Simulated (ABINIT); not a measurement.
# Bi: phonon bands calculation (part 2 of 3)

Continued. System: Bi (1 atom in the cell). Method: Kohn-Sham DFT of a periodic cell, PBEsol, PseudoDojo NC SR PBEsol v0.4.1 standard, no spin polarisation (ABINIT 10.8.3); cutoff 897.98 eV, 8×8×8 k-mesh, fermi-dirac of 0.1 eV. The structure derives from a Materials Project entry.

Geometry of the input (Å; fractional positions):
```
-1.9709  1.9709  1.9709
1.9709  -1.9709  1.9709
1.9709  1.9709  -1.9709
Bi 0.0000  0.0000  0.0000
```

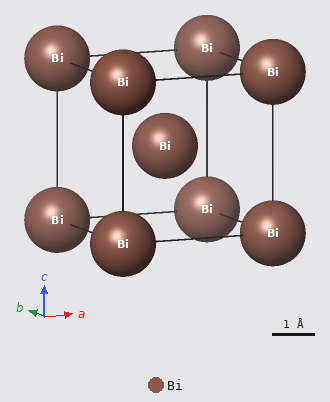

Fig. 1: The structure as given in the input (spheres-only view of the cell 2 times as large as that of the calculation, set on its symmetry axes, seen slightly off an axis). An atom can appear more than once, as a periodic image.

**Log, continued**
```
================================================================================
== DATASET  2 ==================================================================

--- !DatasetInfo
iteration_state: {dtset: 2, }
dimensions: {natom: 1, nkpt: 260, mband: 16, nsppol: 1, nspinor: 1, nspden: 1, mpw: 1920, }
cutoff_energies: {ecut:  33.0, pawecutdg:  -1.0, }
electrons: {nelect:   1.50000000E+01, charge:   0.00000000E+00, occopt:   3.00000000E+00, tsmear:   3.67493000E-03, }
meta: {optdriver: 1, rfphon: 1, }
...

 mkfilename : getwfk/=0, take file _WFK from output of DATASET   1.

 Real(R)+Recip(G) space primitive vectors, cartesian coordinates (Bohr,Bohr^-1):
 R(1)= -3.7243714  3.7243714  3.7243714  G(1)=  0.0000000  0.1342508  0.1342508
 R(2)=  3.7243714 -3.7243714  3.7243714  G(2)=  0.1342508  0.0000000  0.1342508
 R(3)=  3.7243714  3.7243714 -3.7243714  G(3)=  0.1342508  0.1342508  0.0000000
 Unit cell volume ucvol=  2.0664217E+02 bohr^3
 Angles (23,13,12)=  1.09471221E+02  1.09471221E+02  1.09471221E+02 degrees
 setup1 : take into account q-point for computing boxcut.

 getcut: wavevector=  0.0000  0.0000  0.0000  ngfft=  36  36  36
         ecut(hartree)=     33.000   => boxcut(ratio)=   2.15808
--------------------------------------------------------------------------------

 ==>  initialize data related to q vector <==

 The list of irreducible perturbations for this q vector is:
    1)    idir= 1    ipert=   1

================================================================================

 The perturbation idir=   2  ipert=   1 is
 symmetric of a previously calculated perturbation.
 So, its SCF calculation is not needed.

 The perturbation idir=   3  ipert=   1 is
 symmetric of a previously calculated perturbation.
 So, its SCF calculation is not needed.

--------------------------------------------------------------------------------
 Perturbation wavevector (in red.coord.)   0.000000  0.000000  0.000000
 Perturbation : displacement of atom   1   along direction   1
 Found     6 symmetries that leave the perturbation invariant.
 symkpt : the number of k-points, thanks to the symmetries,
 is reduced to    65 .

--------------------------------------------------------------------------------

--------------------------------------------------------------------------------

 dfpt_looppert : total number of electrons, from k and k+q
  fully or partially occupied states are    1.500000E+01 and    1.500000E+01.
 Initialisation of the first-order wave-functions :
  ireadwf=   0

--- !BeginCycle
iteration_state: {dtset: 2, }
solver: {iscf: 7, nstep: 80, nline: 4, wfoptalg: 0, }
tolerances: {tolvrs: 1.00E-09, }
...

     iter   2DEtotal(Ha)        deltaE(Ha) residm    vres2
-ETOT  1   1.2267167372958     -9.949E+03 1.520E+01 5.780E+01
 ETOT  2  6.16243844535802E-03 -1.221E+00 8.412E-02 1.657E+01
 ETOT  3  6.17817223655948E-05 -6.101E-03 2.064E-02 5.777E-01
 ETOT  4  3.77669949784831E-05 -2.401E-05 2.024E-03 1.480E-01
 ETOT  5 -1.00051637446086E-05 -4.777E-05 4.459E-04 1.484E-04
 ETOT  6 -1.00696778417841E-05 -6.451E-08 2.942E-04 3.043E-06
 ETOT  7 -1.00702453664780E-05 -5.675E-10 8.381E-05 1.377E-08
 ETOT  8 -1.00702217196158E-05  2.365E-11 5.863E-05 6.597E-10

 At SCF step    8       vres2   =  6.60E-10 < tolvrs=  1.00E-09 =>converged.
================================================================================

 ----iterations are completed or convergence reached----

 Mean square residual over all n,k,spin=   12.411E-08; max=  58.634E-06

 2DEtotal=   -0.1007022354E-04 Ha. Also 2DEtotal=   -0.274024742292E-03 eV
    (2DErelax=   -9.9507161846E+03 Ha. 2DEnonrelax=    9.9507161746E+03 Ha)
    (  non-var. 2DEtotal :   -3.3478852401E-07 Ha)

================================================================================

 ---- first-order wavefunction calculations are completed ----

 ==> Compute Derivative Database <==

  Dynamical matrix, in cartesian coordinates,
   if specified in the inputs, asr has been imposed
     j1       j2             matrix element
  dir pert dir pert     real part    imaginary part

  Phonon wavevector (reduced coordinates) :  0.00000  0.00000  0.00000
 Phonon energies in Hartree :
   0.000000E+00  0.000000E+00  0.000000E+00
 Phonon frequencies in cm-1    :
   0.000000E+00  0.000000E+00  0.000000E+00

================================================================================
== DATASET  3 ==================================================================

--- !DatasetInfo
iteration_state: {dtset: 3, }
dimensions: {natom: 1, nkpt: 512, mband: 16, nsppol: 1, nspinor: 1, nspden: 1, mpw: 1920, }
cutoff_energies: {ecut:  33.0, pawecutdg:  -1.0, }
electrons: {nelect:   1.50000000E+01, charge:   0.00000000E+00, occopt:   3.00000000E+00, tsmear:   3.67493000E-03, }
meta: {optdriver: 1, rfphon: 1, }
...

 mkfilename : getwfk/=0, take file _WFK from output of DATASET   1.

 Real(R)+Recip(G) space primitive vectors, cartesian coordinates (Bohr,Bohr^-1):
 R(1)= -3.7243714  3.7243714  3.7243714  G(1)=  0.0000000  0.1342508  0.1342508
 R(2)=  3.7243714 -3.7243714  3.7243714  G(2)=  0.1342508  0.0000000  0.1342508
 R(3)=  3.7243714  3.7243714 -3.7243714  G(3)=  0.1342508  0.1342508  0.0000000
 Unit cell volume ucvol=  2.0664217E+02 bohr^3
 Angles (23,13,12)=  1.09471221E+02  1.09471221E+02  1.09471221E+02 degrees
 setup1 : take into account q-point for computing boxcut.

 getcut: wavevector=  0.5000  0.0000  0.0000  ngfft=  36  36  36
         ecut(hartree)=     33.000   => boxcut(ratio)=   2.09856
--------------------------------------------------------------------------------

 ==>  initialize data related to q vector <==

 The list of irreducible perturbations for this q vector is:
    1)    idir= 1    ipert=   1
    2)    idir= 2    ipert=   1

================================================================================

 The perturbation idir=   3  ipert=   1 is
 symmetric of a previously calculated perturbation.
 So, its SCF calculation is not needed.

--------------------------------------------------------------------------------
 Perturbation wavevector (in red.coord.)   0.500000  0.000000  0.000000
 Perturbation : displacement of atom   1   along direction   1
 Found     2 symmetries that leave the perturbation invariant.
 symkpt : the number of k-points, thanks to the symmetries,
 is reduced to   288 .

--------------------------------------------------------------------------------

--------------------------------------------------------------------------------

 dfpt_looppert : total number of electrons, from k and k+q
  fully or partially occupied states are    1.500000E+01 and    1.500000E+01.
 Initialisation of the first-order wave-functions :
  ireadwf=   0

--- !BeginCycle
iteration_state: {dtset: 3, }
solver: {iscf: 7, nstep: 80, nline: 4, wfoptalg: 0, }
tolerances: {tolvrs: 1.00E-09, }
...

     iter   2DEtotal(Ha)        deltaE(Ha) residm    vres2
-ETOT  1   1.6813340834000     -1.030E+04 1.544E+01 9.401E+01
 ETOT  2  0.50198214386222     -1.179E+00 1.375E+00 1.698E+02
 ETOT  3  0.48282785170926     -1.915E-02 1.555E-01 2.165E+01
 ETOT  4  0.48074333223707     -2.085E-03 6.419E-02 1.102E-01
 ETOT  5  0.48069352119677     -4.981E-05 1.327E-02 1.814E-03
 ETOT  6  0.48069326886292     -2.523E-07 1.364E-02 1.012E-04
 ETOT  7  0.48069325113323     -1.773E-08 3.733E-03 1.930E-05
 ETOT  8  0.48069324725697     -3.876E-09 3.830E-03 3.335E-08
 ETOT  9  0.48069324720603     -5.093E-11 1.102E-03 5.489E-10

 At SCF step    9       vres2   =  5.49E-10 < tolvrs=  1.00E-09 =>converged.
================================================================================

 ----iterations are completed or convergence reached----

 Mean square residual over all n,k,spin=   56.272E-08; max=  11.024E-04

 2DEtotal=    0.4806932472E+00 Ha. Also 2DEtotal=    0.130803296156E+02 eV
    (2DErelax=   -1.0300431465E+04 Ha. 2DEnonrelax=    1.0300912158E+04 Ha)
    (  non-var. 2DEtotal :    4.8069355984E-01 Ha)

--------------------------------------------------------------------------------
 Perturbation wavevector (in red.coord.)   0.500000  0.000000  0.000000
 Perturbation : displacement of atom   1   along direction   2
 The set of symmetries contains only one element for this perturbation.
 symkpt : not enough symmetry to change the number of k points.

--------------------------------------------------------------------------------

--------------------------------------------------------------------------------

 dfpt_looppert : total number of electrons, from k and k+q
  fully or partially occupied states are    1.500000E+01 and    1.500000E+01.
 Initialisation of the first-order wave-functions :
  ireadwf=   0

--- !BeginCycle
iteration_state: {dtset: 3, }
solver: {iscf: 7, nstep: 80, nline: 4, wfoptalg: 0, }
tolerances: {tolvrs: 1.00E-09, }
...

     iter   2DEtotal(Ha)        deltaE(Ha) residm    vres2
-ETOT  1  0.86622093880072     -9.979E+03 1.505E+01 3.848E+01
 ETOT  2 -0.33634458376179     -1.203E+00 3.285E+00 2.328E+01
 ETOT  3 -0.34337618906972     -7.032E-03 3.589E+00 1.310E+00
 ETOT  4 -0.34348194617411     -1.058E-04 5.623E-01 2.462E-01
 ETOT  5 -0.34356749423347     -8.555E-05 1.010E+00 4.102E-04
 ETOT  6 -0.34356762263047     -1.284E-07 1.200E-01 5.217E-05
 ETOT  7 -0.34356764424734     -2.162E-08 2.784E-01 1.190E-06
 ETOT  8 -0.34356764464025     -3.929E-10 2.668E-02 2.476E-08
 ETOT  9 -0.34356764466935     -2.910E-11 6.244E-02 1.966E-10

 At SCF step    9       vres2   =  1.97E-10 < tolvrs=  1.00E-09 =>converged.
================================================================================

 ----iterations are completed or convergence reached----

 Mean square residual over all n,k,spin=   94.807E-07; max=  62.436E-03

 2DEtotal=   -0.3435676447E+00 Ha. Also 2DEtotal=   -0.934895188082E+01 eV
    (2DErelax=   -9.9804490704E+03 Ha. 2DEnonrelax=    9.9801055028E+03 Ha)
    (  non-var. 2DEtotal :   -3.4356787425E-01 Ha)

================================================================================

 ---- first-order wavefunction calculations are completed ----

 ==> Compute Derivative Database <==

  Dynamical matrix, in cartesian coordinates,
   if specified in the inputs, asr has been imposed
     j1       j2             matrix element
  dir pert dir pert     real part    imaginary part

   1    1   1    1        -0.0192310464         0.0000000000

   2    1   2    1         0.0120889515        -0.0000000615
   2    1   3    1         0.0148578742        -0.0000000615

   3    1   2    1         0.0148578742        -0.0000000615
   3    1   3    1         0.0120889515        -0.0000000615

  Phonon wavevector (reduced coordinates) :  0.50000  0.00000  0.00000
 Phonon energies in Hartree :
  -2.246822E-04 -8.525554E-05  2.659629E-04
 Phonon frequencies in cm-1    :
  -4.931204E+01 -1.871143E+01  5.837210E+01

================================================================================
== DATASET  4 ==================================================================

--- !DatasetInfo
iteration_state: {dtset: 4, }
dimensions: {natom: 1, nkpt: 512, mband: 16, nsppol: 1, nspinor: 1, nspden: 1, mpw: 1920, }
cutoff_energies: {ecut:  33.0, pawecutdg:  -1.0, }
electrons: {nelect:   1.50000000E+01, charge:   0.00000000E+00, occopt:   3.00000000E+00, tsmear:   3.67493000E-03, }
meta: {optdriver: 1, rfphon: 1, }
...

 mkfilename : getwfk/=0, take file _WFK from output of DATASET   1.

 Real(R)+Recip(G) space primitive vectors, cartesian coordinates (Bohr,Bohr^-1):
 R(1)= -3.7243714  3.7243714  3.7243714  G(1)=  0.0000000  0.1342508  0.1342508
 R(2)=  3.7243714 -3.7243714  3.7243714  G(2)=  0.1342508  0.0000000  0.1342508
 R(3)=  3.7243714  3.7243714 -3.7243714  G(3)=  0.1342508  0.1342508  0.0000000
 Unit cell volume ucvol=  2.0664217E+02 bohr^3
 Angles (23,13,12)=  1.09471221E+02  1.09471221E+02  1.09471221E+02 degrees
 setup1 : take into account q-point for computing boxcut.

 getcut: wavevector=  0.5000  0.5000  0.5000  ngfft=  36  36  36
         ecut(hartree)=     33.000   => boxcut(ratio)=   2.09984
--------------------------------------------------------------------------------

 ==>  initialize data related to q vector <==

 The list of irreducible perturbations for this q vector is:
    1)    idir= 1    ipert=   1

================================================================================

 The perturbation idir=   2  ipert=   1 is
 symmetric of a previously calculated perturbation.
 So, its SCF calculation is not needed.

 The perturbation idir=   3  ipert=   1 is
 symmetric of a previously calculated perturbation.
 So, its SCF calculation is not needed.

--------------------------------------------------------------------------------
 Perturbation wavevector (in red.coord.)   0.500000  0.500000  0.500000
 Perturbation : displacement of atom   1   along direction   1
 Found     2 symmetries that leave the perturbation invariant.
 symkpt : the number of k-points, thanks to the symmetries,
 is reduced to   288 .

--------------------------------------------------------------------------------

--------------------------------------------------------------------------------

 dfpt_looppert : total number of electrons, from k and k+q
  fully or partially occupied states are    1.500000E+01 and    1.500000E+01.
 Initialisation of the first-order wave-functions :
  ireadwf=   0

--- !BeginCycle
iteration_state: {dtset: 4, }
solver: {iscf: 7, nstep: 80, nline: 4, wfoptalg: 0, }
tolerances: {tolvrs: 1.00E-09, }
...

     iter   2DEtotal(Ha)        deltaE(Ha) residm    vres2
-ETOT  1   1.1652613345287     -1.014E+04 1.544E+01 6.653E+01
 ETOT  2 -7.22583461163140E-03 -1.172E+00 3.748E+00 8.786E+01
 ETOT  3 -2.41620275154446E-02 -1.694E-02 2.748E+00 6.185E+00
 ETOT  4 -2.50778153057354E-02 -9.158E-04 4.648E+00 7.892E-02
 ETOT  5 -2.51119594448710E-02 -3.414E-05 4.381E-02 1.609E-03
 ETOT  6 -2.51122354128483E-02 -2.760E-07 4.006E-02 1.038E-05
 ETOT  7 -2.51122378994069E-02 -2.487E-09 1.707E-02 5.528E-08
 ETOT  8 -2.51122378739410E-02  2.547E-11 9.299E-03 6.971E-09
 ETOT  9 -2.51122378484752E-02  2.547E-11 9.848E-03 1.974E-10

 At SCF step    9       vres2   =  1.97E-10 < tolvrs=  1.00E-09 =>converged.
================================================================================

 ----iterations are completed or convergence reached----

 Mean square residual over all n,k,spin=   11.262E-06; max=  98.479E-04

 2DEtotal=   -0.2511223785E-01 Ha. Also 2DEtotal=   -0.683338803596E+00 eV
    (2DErelax=   -1.0140533943E+04 Ha. 2DEnonrelax=    1.0140508831E+04 Ha)
    (  non-var. 2DEtotal :   -2.5108441649E-02 Ha)

================================================================================

 ---- first-order wavefunction calculations are completed ----

 ==> Compute Derivative Database <==

  Dynamical matrix, in cartesian coordinates,
   if specified in the inputs, asr has been imposed
     j1       j2             matrix element
  dir pert dir pert     real part    imaginary part

   1    1   1    1        -0.0006033824        -0.0000001764

   2    1   2    1        -0.0006033824        -0.0000001764

   3    1   3    1        -0.0006033824        -0.0000001764

  Phonon wavevector (reduced coordinates) :  0.50000  0.50000  0.50000
 Phonon energies in Hartree :
  -3.979821E-05 -3.979821E-05 -3.979821E-05
 Phonon frequencies in cm-1    :
  -8.734697E+00 -8.734697E+00 -8.734697E+00

== END DATASET(S) ==============================================================
================================================================================

 -outvars: echo values of variables after computation  --------
            acell      1.8897261259E+00  1.8897261259E+00  1.8897261259E+00 Bohr
           etotal1    -8.1924476771E+01
           etotal2    -1.0070221720E-05
           etotal3    -3.4356764467E-01
           etotal4    -2.5112237848E-02
            fcart1    -0.0000000000E+00 -0.0000000000E+00 -0.0000000000E+00
            fcart2     0.0000000000E+00  0.0000000000E+00  0.0000000000E+00
            fcart3     0.0000000000E+00  0.0000000000E+00  0.0000000000E+00
            fcart4     0.0000000000E+00  0.0000000000E+00  0.0000000000E+00
            rprim     -1.9708524900E+00  1.9708524900E+00  1.9708524900E+00
                       1.9708524900E+00 -1.9708524900E+00  1.9708524900E+00
                       1.9708524900E+00  1.9708524900E+00 -1.9708524900E+00
           strten1     3.9334000260E-05  3.9334000260E-05  3.9334000260E-05
                       0.0000000000E+00  0.0000000000E+00  0.0000000000E+00
           strten2     0.0000000000E+00  0.0000000000E+00  0.0000000000E+00
                       0.0000000000E+00  0.0000000000E+00  0.0000000000E+00
           strten3     0.0000000000E+00  0.0000000000E+00  0.0000000000E+00
                       0.0000000000E+00  0.0000000000E+00  0.0000000000E+00
           strten4     0.0000000000E+00  0.0000000000E+00  0.0000000000E+00
                       0.0000000000E+00  0.0000000000E+00  0.0000000000E+00
 Calculation completed.
```

**File anaddb.abo**
```
.Version 10.8.3 of ANADDB
================================================================================

 -outvars_anaddb: echo values of input variables ----------------------

 Flags :
     ifcflag         1
 Miscellaneous information :
         asr         2
      chneut         0
 Interatomic Force Constants Inputs :
      dipdip         0
     dipquad         0
    quadquad         0
      ifcana         0
      ifcout         0
 Description of grid 1 :
        brav         1
       ngqpt         2         2         2
      nqshft         1
      q1shft
                     0.00000000E+00  0.00000000E+00  0.00000000E+00
 Phonon DOS information :
   dosdeltae  2.00000000E-05
    dossmear  4.55633525E-06
 Description of grid 2 (Fourier interp. or BZ sampling):
      ng2qpt        20        20        20
      ngrids         4
      q2shft         0.00000000E+00  0.00000000E+00  0.00000000E+00

================================================================================

 read the DDB information and perform some checks

  ==== Info on the Cryst% object ====
 Real(R)+Recip(G) space primitive vectors, cartesian coordinates (Bohr,Bohr^-1):
 R(1)= -3.7243714  3.7243714  3.7243714  G(1)=  0.0000000  0.1342508  0.1342508
 R(2)=  3.7243714 -3.7243714  3.7243714  G(2)=  0.1342508  0.0000000  0.1342508
 R(3)=  3.7243714  3.7243714 -3.7243714  G(3)=  0.1342508  0.1342508  0.0000000
 Unit cell volume ucvol=  2.0664217E+02 bohr^3
 Angles (23,13,12)=  1.09471221E+02  1.09471221E+02  1.09471221E+02 degrees
 Time-reversal symmetry is present
 Reduced atomic positions [iatom, xred, symbol]:
    1)    0.0000000  0.0000000  0.0000000  Bi

 DDB file with 5 blocks has been read.

================================================================================

 Calculation of the interatomic forces

       Homogeneous q point set in the B.Z.
 Grid q points  :        8
  1)   0.00000000E+00  0.00000000E+00  0.00000000E+00
  2)   5.00000000E-01  0.00000000E+00  0.00000000E+00
  3)   0.00000000E+00  5.00000000E-01  0.00000000E+00
  4)   5.00000000E-01  5.00000000E-01  0.00000000E+00
  5)   0.00000000E+00  0.00000000E+00  5.00000000E-01
  6)   5.00000000E-01  0.00000000E+00  5.00000000E-01
  7)   0.00000000E+00  5.00000000E-01  5.00000000E-01
  8)   5.00000000E-01  5.00000000E-01  5.00000000E-01

 The interatomic forces have been obtained
```
